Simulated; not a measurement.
**Nudged elastic band, with input and output: Ti16O (part 3 of 3)**

Continued. System: Ti16O (defect cell, 17 atoms in the cell). Method: DFT PBE, scalar-relativistic, plane waves, PAW, no spin polarisation; cutoff 420 eV, 4×4×4 k-mesh, Gaussian smearing of 0.1 eV. The structure derives from an entry of the Crystallography Open Database. It belongs to a series of runs on one base structure; here: climbing-image band for the jump of O by 2.91 A.

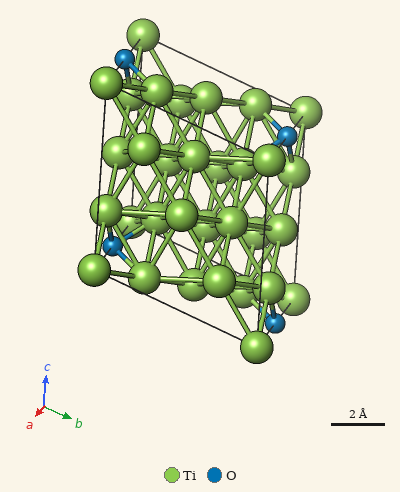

**Figure 1.** The structure as given in the input (ball-and-stick view of the cell of the calculation, seen slightly off an axis). An atom can appear more than once, as a periodic image.

The last band as extended XYZ (Å, eV, eV/Å)
```
17
Lattice="-4.1120 -4.1120 -4.1120 -4.1120 4.1120 4.1120 4.1120 4.1120 -4.1120" Properties=species:S:1:pos:R:3:forces:R:3 image=0 energy=-40564.35367
Ti   -2.0565   -2.0567   -4.1424    0.0016   0.0022  -0.0135
Ti    0.0003    0.0004   -4.1114   -0.0023  -0.0035  -0.0047
Ti    2.0553    2.0548   -4.0811    0.0038   0.0060   0.0046
Ti   -2.0558    2.0561   -4.1126   -0.0003   0.0011   0.0006
Ti   -4.1430   -2.0569   -2.0572   -0.0081   0.0038   0.0049
Ti   -2.0567    0.0312   -2.0577    0.0036   0.0031   0.0079
Ti   -0.0001    2.0562   -2.0561    0.0002  -0.0001   0.0011
Ti    2.0561    4.1115   -2.0558    0.0005   0.0008  -0.0002
Ti   -0.0001    0.0001    0.0003   -0.0022  -0.0041  -0.0057
Ti   -4.1123    2.0561   -2.0559    0.0006   0.0007   0.0001
Ti   -2.0565    4.0813   -2.0571    0.0021  -0.0110   0.0038
Ti   -4.1114    0.0005    0.0006   -0.0022  -0.0050  -0.0061
Ti   -2.0559    2.0563   -0.0007    0.0006  -0.0004   0.0007
Ti    0.0004    4.1126    0.0005   -0.0033  -0.0032  -0.0056
Ti   -4.0807    2.0549    2.0544    0.0026   0.0053   0.0074
Ti   -2.0558    4.1118    2.0560   -0.0002   0.0003   0.0015
O    -2.0559   -2.0559   -2.0557    0.0030   0.0038   0.0030
17
Lattice="-4.1120 -4.1120 -4.1120 -4.1120 4.1120 4.1120 4.1120 4.1120 -4.1120" Properties=species:S:1:pos:R:3:forces:R:3 image=1 energy=-40563.54536
Ti   -2.0562   -2.1394   -4.1918    0.0006   0.2752   0.3286
Ti    0.0002   -0.0037   -4.1163   -0.0015   0.0773   0.0807
Ti    2.0562    1.8955   -3.8969   -0.0006   0.3595  -0.2907
Ti   -2.0561    2.1098   -4.2199   -0.0002  -0.0359   0.2289
Ti   -4.0340   -2.0841   -2.0842   -0.4395   0.0548   0.0548
Ti   -2.0559    0.2152   -2.2167   -0.0006  -0.2907   0.3595
Ti    0.0000    2.0750   -2.0374   -0.0004  -0.0184  -0.0175
Ti    2.0560    4.1888   -2.0170    0.0000  -0.1565   0.0038
Ti   -0.0441    0.0495    0.0494    0.2301   0.0797   0.0797
Ti   -4.1120    2.0747   -2.0372   -0.0004  -0.0175  -0.0184
Ti   -2.0562    4.0323   -2.1395    0.0006   0.3287   0.2752
Ti   -4.0683    0.0498    0.0497   -0.2275   0.0770   0.0770
Ti   -2.0560    2.0951    0.0767    0.0000   0.0037  -0.1564
Ti    0.0002    4.1079   -0.0038   -0.0015   0.0807   0.0774
Ti   -4.1902    2.0280    2.0279    0.4425   0.0539   0.0538
Ti   -2.0561    4.0043    2.1097   -0.0002   0.2288  -0.0360
O    -2.0560   -1.7418   -1.7418   -0.0015  -1.1003  -1.1004
17
Lattice="-4.1120 -4.1120 -4.1120 -4.1120 4.1120 4.1120 4.1120 4.1120 -4.1120" Properties=species:S:1:pos:R:3:forces:R:3 image=2 energy=-40562.79428
Ti   -2.0562   -2.2073   -4.2777    0.0003   0.0025   0.0010
Ti    0.0002   -0.0088   -4.1213   -0.0008  -0.0026   0.0002
Ti    2.0562    1.8000   -3.7842   -0.0018   0.0010  -0.0130
Ti   -2.0561    2.1416   -4.2730   -0.0002   0.0053  -0.0013
Ti   -3.8922   -2.0820   -2.0821    0.0065  -0.0069  -0.0070
Ti   -2.0558    0.3279   -2.3122   -0.0018  -0.0130   0.0010
Ti    0.0000    2.1005   -2.0120   -0.0001  -0.0011   0.0003
Ti    2.0561    4.2596   -1.9976   -0.0002   0.0039   0.0025
Ti   -0.1180    0.0450    0.0449   -0.0021   0.0083   0.0083
Ti   -4.1120    2.1002   -2.0117   -0.0001   0.0003  -0.0011
Ti   -2.0562    3.9465   -2.2074    0.0003   0.0011   0.0025
Ti   -3.9947    0.0454    0.0453    0.0038   0.0066   0.0066
Ti   -2.0560    2.1145    0.1475   -0.0002   0.0025   0.0039
Ti    0.0002    4.1029   -0.0089   -0.0008   0.0002  -0.0026
Ti   -4.3321    2.0302    2.0301   -0.0026  -0.0095  -0.0095
Ti   -2.0561    3.9512    2.1415   -0.0002  -0.0014   0.0053
O    -2.0558   -1.3679   -1.3679    0.0000   0.0030   0.0029
17
Lattice="-4.1120 -4.1120 -4.1120 -4.1120 4.1120 4.1120 4.1120 4.1120 -4.1120" Properties=species:S:1:pos:R:3:forces:R:3 image=3 energy=-40563.20401
Ti   -2.0562   -2.2969   -4.2561    0.0001  -0.0009   0.0247
Ti    0.0001   -0.0103   -4.1227    0.0000  -0.0230  -0.0228
Ti    2.0561    1.7143   -3.7137    0.0006  -0.0437  -0.0236
Ti   -2.0567    2.2039   -4.2893   -0.0007   0.0261  -0.0024
Ti   -3.6860   -2.0640   -2.0641   -0.0373  -0.0218  -0.0218
Ti   -2.0559    0.3985   -2.3978    0.0006  -0.0236  -0.0436
Ti    0.0000    2.1168   -1.9957    0.0001  -0.0267  -0.0263
Ti    2.0561    4.3308   -1.9387   -0.0003  -0.0053   0.0401
Ti   -0.3986   -0.0151   -0.0152   -0.0435  -0.0171  -0.0172
Ti   -4.1120    2.1165   -1.9953    0.0001  -0.0263  -0.0267
Ti   -2.0562    3.9681   -2.2970    0.0001   0.0247  -0.0008
Ti   -3.7136   -0.0151   -0.0152    0.0459  -0.0183  -0.0184
Ti   -2.0560    2.1734    0.2186   -0.0003   0.0402  -0.0053
Ti    0.0001    4.1015   -0.0104   -0.0001  -0.0227  -0.0230
Ti   -4.5381    2.0477    2.0476    0.0398  -0.0229  -0.0229
Ti   -2.0567    3.9349    2.2038   -0.0007  -0.0024   0.0261
O    -2.0550   -1.0627   -1.0628   -0.0042   0.1637   0.1637
17
Lattice="-4.1120 -4.1120 -4.1120 -4.1120 4.1120 4.1120 4.1120 4.1120 -4.1120" Properties=species:S:1:pos:R:3:forces:R:3 image=4 energy=-40562.82389
Ti   -2.0559   -2.2121   -4.1672   -0.0001  -0.0215  -0.0429
Ti   -0.0002   -0.0600   -4.1721    0.0003   0.0261   0.0247
Ti    2.0558    1.6967   -3.8543    0.0018   0.0295   0.0696
Ti   -2.0561    2.2393   -4.1926    0.0003   0.0063  -0.0299
Ti   -3.9589   -2.0788   -2.0789    0.1515   0.0493   0.0493
Ti   -2.0562    0.2578   -2.4155    0.0018   0.0696   0.0295
Ti   -0.0001    2.0544   -2.0573    0.0007   0.0375   0.0347
Ti    2.0558    4.2986   -1.8772   -0.0001   0.0481  -0.0150
Ti   -0.2767    0.0375    0.0374   -0.0701   0.0058   0.0058
Ti   -4.1121    2.0548   -2.0578    0.0007   0.0347   0.0375
Ti   -2.0559    4.0570   -2.2122   -0.0001  -0.0429  -0.0215
Ti   -3.8349    0.0371    0.0370    0.0677   0.0077   0.0077
Ti   -2.0562    2.2349    0.1865   -0.0001  -0.0150   0.0481
Ti   -0.0002    4.0521   -0.0601    0.0003   0.0247   0.0262
Ti   -4.2657    2.0334    2.0333   -0.1526   0.0508   0.0507
Ti   -2.0561    4.0315    2.2392    0.0003  -0.0299   0.0063
O    -2.0551   -0.7491   -0.7492   -0.0022  -0.2807  -0.2807
17
Lattice="-4.1120 -4.1120 -4.1120 -4.1120 4.1120 4.1120 4.1120 4.1120 -4.1120" Properties=species:S:1:pos:R:3:forces:R:3 image=5 energy=-40563.40872
Ti   -2.0559   -2.1394   -4.1505   -0.0003   0.1436  -0.0061
Ti   -0.0002   -0.0283   -4.1404    0.0006   0.0309   0.0302
Ti    2.0558    1.8230   -3.9467    0.0005   0.2967  -0.3106
Ti   -2.0561    2.1786   -4.1640    0.0002  -0.2300   0.0215
Ti   -4.0588   -2.0983   -2.0984   -0.2838  -0.1027  -0.1027
Ti   -2.0562    0.1655   -2.2892    0.0005  -0.3107   0.2967
Ti   -0.0001    2.0524   -2.0594    0.0009  -0.0583  -0.0611
Ti    2.0559    4.2120   -1.9623    0.0000  -0.3035  -0.2889
Ti   -0.0975    0.0373    0.0372    0.5166  -0.0573  -0.0573
Ti   -4.1121    2.0528   -2.0597    0.0010  -0.0611  -0.0582
Ti   -2.0559    4.0736   -2.1395   -0.0003  -0.0061   0.1436
Ti   -4.0142    0.0371    0.0370   -0.5191  -0.0565  -0.0565
Ti   -2.0561    2.1498    0.0998    0.0000  -0.2889  -0.3035
Ti   -0.0002    4.0838   -0.0284    0.0006   0.0302   0.0309
Ti   -4.1653    2.0136    2.0135    0.2836  -0.1016  -0.1016
Ti   -2.0561    4.0601    2.1785    0.0002   0.0215  -0.2300
O    -2.0557   -0.3460   -0.3461   -0.0013   1.0540   1.0539
17
Lattice="-4.1120 -4.1120 -4.1120 -4.1120 4.1120 4.1120 4.1120 4.1120 -4.1120" Properties=species:S:1:pos:R:3:forces:R:3 image=6 energy=-40564.35367
Ti   -2.0558   -2.0563   -4.1121   -0.0002   0.0003   0.0015
Ti   -0.0003    0.0001   -4.1119    0.0006   0.0007   0.0001
Ti    2.0555    2.0253   -4.1131    0.0021  -0.0110   0.0038
Ti   -2.0559    2.0555   -4.1118    0.0005   0.0008  -0.0002
Ti   -4.1122   -2.0559   -2.0557   -0.0022  -0.0041  -0.0057
Ti   -2.0565   -0.0007   -2.0864    0.0016   0.0022  -0.0135
Ti    0.0003    2.0564   -2.0554   -0.0023  -0.0035  -0.0047
Ti    2.0553    4.1108   -2.0251    0.0038   0.0060   0.0046
Ti    0.0314   -0.0011   -0.0016    0.0026   0.0053   0.0074
Ti   -4.1116    2.0566   -2.0555   -0.0033  -0.0032  -0.0056
Ti   -2.0558    4.1122   -2.0566   -0.0003   0.0011   0.0006
Ti   -4.1430   -0.0009   -0.0012   -0.0081   0.0038   0.0049
Ti   -2.0567    2.0872   -0.0017    0.0036   0.0031   0.0079
Ti   -0.0001    4.1122    0.0000    0.0002  -0.0001   0.0011
Ti   -4.1114    2.0565    2.0566   -0.0022  -0.0050  -0.0061
Ti   -2.0559    4.1123    2.0553    0.0006  -0.0004   0.0007
O    -2.0559    0.0001    0.0003    0.0030   0.0038   0.0030
```

The run was set up as follows.

The input
```yaml
crystal:
  lattice:
    - [-4.1120350457, -4.1120350457, -4.1120350457]
    - [-4.1120350457, 4.1120350457, 4.1120350457]
    - [4.1120350457, 4.1120350457, -4.1120350457]
  atoms:
    - { symbol: Ti, position: [0.7537486829, -3.50754e-05, 0.2536078799] }
    - { symbol: Ti, position: [0.4998889314, 1.29539e-05, 0.4999673979] }
    - { symbol: Ti, position: [0.2463286026, -6.26471e-05, 0.7460944855] }
    - { symbol: Ti, position: [0.7500431566, 0.4999888046, 0.7500829103] }
    - { symbol: Ti, position: [0.7539123141, 0.2536622685, 4.05007e-05] }
    - { symbol: Ti, position: [0.5002889456, 0.2538710157, 0.2539966785] }
    - { symbol: Ti, position: [0.2500193277, 0.2500358512, 0.5000262719] }
    - { symbol: Ti, position: [-3.91154e-05, 0.2499186401, 0.7499090981] }
    - { symbol: Ti, position: [-1.89799e-05, 3.08056e-05, -2.07208e-05] }
    - { symbol: Ti, position: [0.7500177939, 0.7500437867, 0.499991849] }
    - { symbol: Ti, position: [0.5001871123, 0.7463226139, 0.7463955382] }
    - { symbol: Ti, position: [0.4998528908, 0.4999796007, -7.565e-06] }
    - { symbol: Ti, position: [0.2500646995, 0.5000111954, 0.2501124255] }
    - { symbol: Ti, position: [-0.0001133871, 0.5000252536, 0.500007565] }
    - { symbol: Ti, position: [0.2463807808, 0.7460519595, 6.12819e-05] }
    - { symbol: Ti, position: [-1.77939e-05, 0.7499448845, 0.2499739628] }
    - { symbol: O, position: [0.4999514309, 6.3386e-06, -2.37446e-05] }
basis:
  ecutwfc: 420
  xc_grid: 2
kpoints:
  mp_grid: { grid: [4, 4, 4], shift: [0.5, 0.5, 0.5] }
hamiltonian:
  xc: pbe
scf:
  occupations: { method: gaussian, width: 0.1 }
output:
  forces: true
neb:
  images: 5
  f_tol: 0.05
  max_iterations: 70
  order_check: false
  final_atoms:
    - { symbol: Ti, position: [0.7499822061, -5.51155e-05, 0.2499739628] }
    - { symbol: Ti, position: [0.5000177939, 4.37867e-05, 0.499991849] }
    - { symbol: Ti, position: [0.2501871123, -0.0036773861, 0.7463955382] }
    - { symbol: Ti, position: [0.7499608846, 0.4999186401, 0.7499090981] }
    - { symbol: Ti, position: [0.7499810201, 0.2500308056, -2.07208e-05] }
    - { symbol: Ti, position: [0.5037486829, 0.2499649246, 0.2536078799] }
    - { symbol: Ti, position: [0.2498889314, 0.2500129539, 0.4999673979] }
    - { symbol: Ti, position: [-0.0036713974, 0.2499373529, 0.7460944855] }
    - { symbol: Ti, position: [-0.0036192192, -0.0039480405, 6.12819e-05] }
    - { symbol: Ti, position: [0.7498866129, 0.7500252536, 0.500007565] }
    - { symbol: Ti, position: [0.5000431566, 0.7499888046, 0.7500829103] }
    - { symbol: Ti, position: [0.5039123141, 0.5036622685, 4.05007e-05] }
    - { symbol: Ti, position: [0.2502889456, 0.5038710157, 0.2539966785] }
    - { symbol: Ti, position: [1.93277e-05, 0.5000358512, 0.5000262719] }
    - { symbol: Ti, position: [0.2498528908, 0.7499796007, -7.565e-06] }
    - { symbol: Ti, position: [6.46995e-05, 0.7500111954, 0.2501124255] }
    - { symbol: O, position: [0.2499514309, 0.2500063386, -2.37446e-05] }
```

Command:
```bash
dft run input.yaml --threads 4 --pin off --max-ram 10240MiB --backend cpu --events-out ev --progress --plain --runs-dir out
```

Results in brief

```json
{"quantity": "outcome", "value": "converged"}
{"quantity": "highest image above the start", "value": "1.559 eV"}
{"quantity": "highest image above the end", "value": "1.559 eV"}
{"quantity": "electrons treated", "value": "198"}
{"quantity": "hardware", "value": "4 threads of Oxide Virtual Turin-like (Zen 5), 32 GiB of memory available, shared host"}
{"quantity": "wall time", "value": "20 min (CPU time 51 min)"}
{"quantity": "peak memory", "value": "4.3 GiB"}
```

Notes

Whether the highest image is a saddle point, and of what order, was not checked.
